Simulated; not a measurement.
## MnNi3 in space group Pm-3m: the states at the Fermi level

Input file:

```yaml
crystal:
  lattice:
    - [3.593, 0.0, 0.0]
    - [0.0, 3.593, 0.0]
    - [0.0, 0.0, 3.593]
  atoms:
    - { symbol: Mn, position: [0.0, 0.0, 0.0], spin: 4.0 }
    - { symbol: Ni, position: [0.0, 0.5, 0.5], spin: 2.0 }
    - { symbol: Ni, position: [0.5, 0.0, 0.5], spin: 2.0 }
    - { symbol: Ni, position: [0.5, 0.5, 0.0], spin: 2.0 }
basis:
  ecutwfc: 420
kpoints:
  mp_grid: { grid: [12, 12, 12] }
hamiltonian:
  xc: pbesol
  pseudopotentials: { kind: paw }
scf:
  occupations: { method: gaussian, width: 0.05 }
output:
  forces: true
  eigenvalues: true
  eigenstates:
    nscf_kmesh: { grid: [32, 32, 32] }
    top_band: c6
    de_dk: true
    localisation: true
  stress: true
  populations: true
checkpoint:
  write: ck
  compress: false
  write_wavefunctions: false
  write_every: 100000
magnetization:
  spin_polarized: true
```

Command:

```sh
dft run input.yaml --threads 1 --pin off --max-ram 3072MiB --backend cpu --events-out ev --progress --plain --runs-dir out
```

All numbers here come from an electronic-structure code, DFT PBEsol, scalar-relativistic, plane waves, PAW; levels and slopes on a dense k mesh at the converged density. Collinear spin polarisation. Mesh 32×32×32, interpolated with the band slopes. Cell and positions as given, without relaxation (residual pressure −13 GPa). Sheets, masses and frequencies are those of this strained cell.

Part 1: The sheets

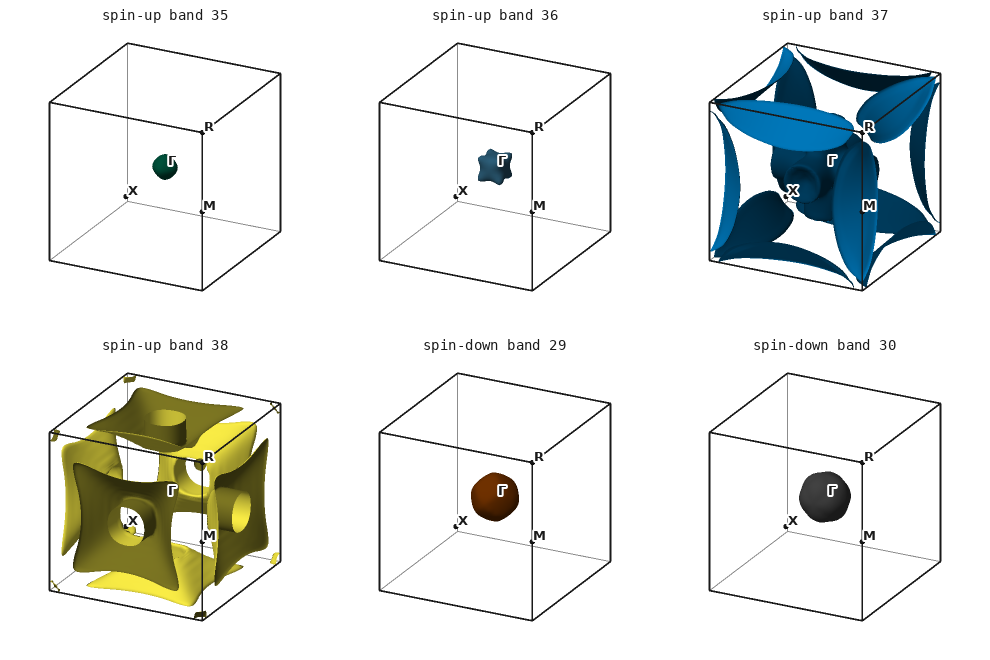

Fermi surface of this crystal. Each panel holds one band. The brighter face of a sheet looks towards empty states. Only the first six of 9 bands are drawn.

> What does each sheet look like, and where are the electron and hole pockets?

Nine bands cross the Fermi level; this is a three-dimensional metal. Two further bands (spin-up band 39 and spin-up band 40) cross it only in tiny pockets, up to 178 meV deep, and are left out of the picture of the sheets.

Spin-up band 35: one hole pocket centred at Γ (0.17 % of the zone).
Spin-up band 36: one hole pocket centred at Γ (0.34 % of the zone).
Spin-up band 37: one hole pocket centred at Γ (5.8 % of the zone) and three hole pockets centred at M (each 4.4 % of the zone).
Spin-up band 38: three electron pockets in a ring or shell around X (each 5.1 % of the zone) and one electron pocket centred at R (0.06 % of the zone).
Spin-down band 29: one hole pocket centred at Γ (1.1 % of the zone).
Spin-down band 30: one hole pocket centred at Γ (1.4 % of the zone).
A pocket cut by a face of the zone is counted once with the part on the opposite face.
The shape of the surface of spin-up band 37 changes its kind within 0.04 eV of this level, so small parts may appear, vanish, join or separate.

> How large are the density of states and the plasma frequency?

The density of states at the Fermi level is 3.5 states/eV per primitive cell. The intraband plasma frequency is 4.7 eV in all directions.

Part 2: The two spins

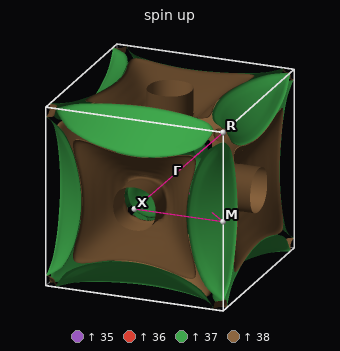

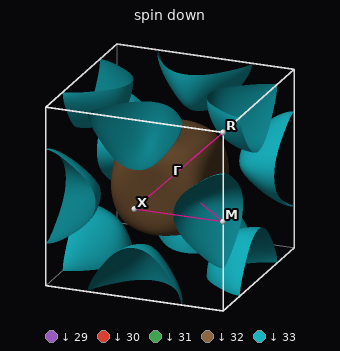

Spin-resolved Fermi surfaces of this crystal; the net moment is 4.9 μB per cell, and spin up is the majority channel.

> What is the spin polarisation of the states at the Fermi level?

Spin up has four and spin down five bands crossing, with 1.8 and 1.7 states/eV per cell, so (N↑ − N↓)/(N↑ + N↓) = 0.04.

Part 3: Weight on the atoms

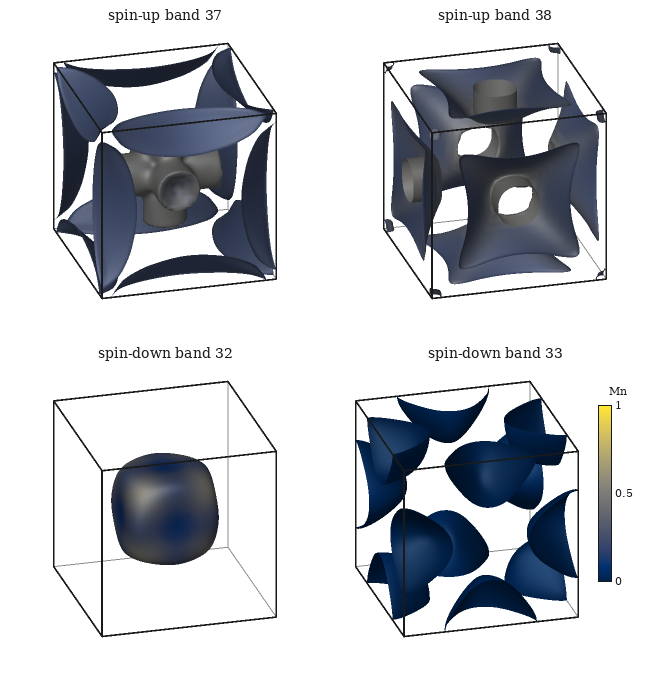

Fermi surface of this crystal (the four sheets of greatest area among nine bands), coloured by the weight of the states on Mn (Voronoi cells).

> On which elements do the states at the Fermi level lie?

Spin-up band 37: Ni (62 %) and Mn (38 %). Spin-up band 38: Ni (60 %) and Mn (40 %). Spin-down band 32: Ni (69 %) and Mn (31 %). Spin-down band 33: almost wholly on Ni; Mn holds 2 %.

Part 4: Cuts and bands

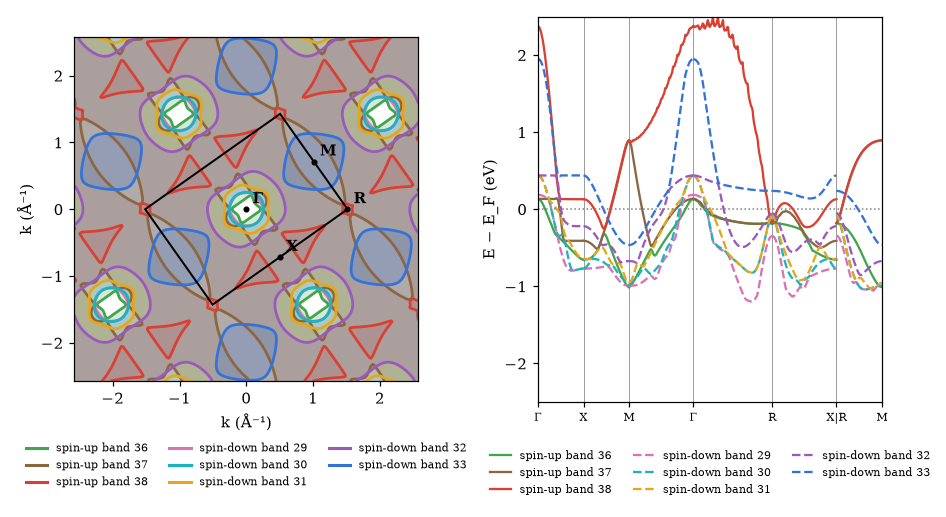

This crystal: cut through the Fermi surface in the plane through Γ, R and M, filled states shaded, and the bands that cross the Fermi level. Of the nine bands that cross, the eight with the highest density of states are drawn and listed.

> For each band, read its level at the labelled points (eV from the Fermi level).

```csv
band,Γ,R,M,X
spin-up band 36,+0.13,−0.18,−1.01,−0.65
spin-up band 37,+0.13,−0.18,+0.89,−0.41
spin-up band 38,+2.38,−0.18,+0.89,+0.13
spin-down band 29,+0.19,−0.34,−0.99,−0.77
spin-down band 30,+0.44,−0.05,−0.99,−0.77
spin-down band 31,+0.44,−0.05,−0.95,−0.64
spin-down band 32,+0.44,−0.05,−0.67,−0.22
spin-down band 33,+1.95,+0.24,−0.46,+0.44
```

Negative values are filled states.

Part 5: Speeds

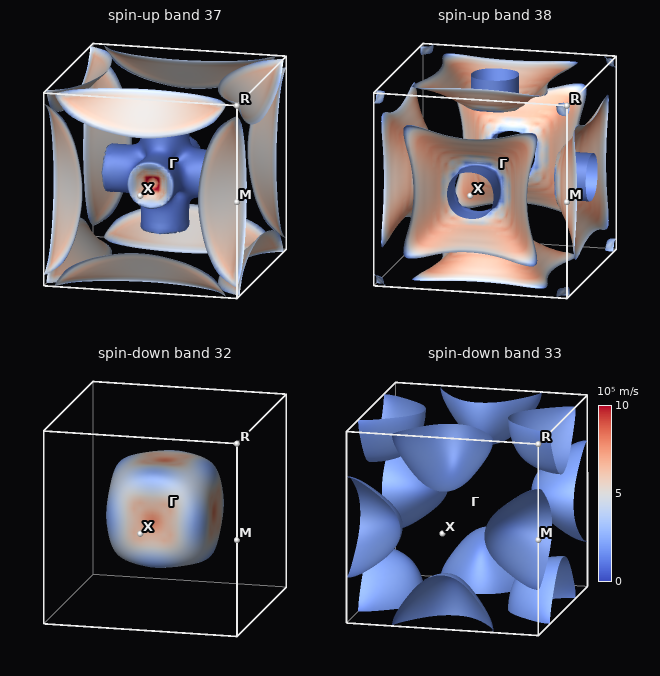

Fermi surface of this crystal (the four sheets of greatest area among nine bands), coloured by the Fermi speed.

> Give the range and mean of the Fermi speed for each band.

Spin-up band 37: 1.3 to 6.6 × 10⁵ m/s over most of the sheet, 3.1 × 10⁵ m/s on average over states. Spin-up band 38: 1.5 to 7.3 × 10⁵ m/s over most of the sheet, 3.7 × 10⁵ m/s on average over states. Spin-down band 32: 3.0 to 8.4 × 10⁵ m/s over most of the sheet, 4.3 × 10⁵ m/s on average over states. Spin-down band 33: 1.8 to 2.3 × 10⁵ m/s over most of the sheet, 2.1 × 10⁵ m/s on average over states.

The run ends with a net moment of 4.9 μB a cell, the order reached from its starting moments, not necessarily the lowest. Necks and pockets thinner than about two mesh steps aren't resolved, so separate pockets may in truth be joined.

Cost: 3.8 min on 1 thread of Arm Neoverse V2 (shared host), peak memory 1.6 GiB.
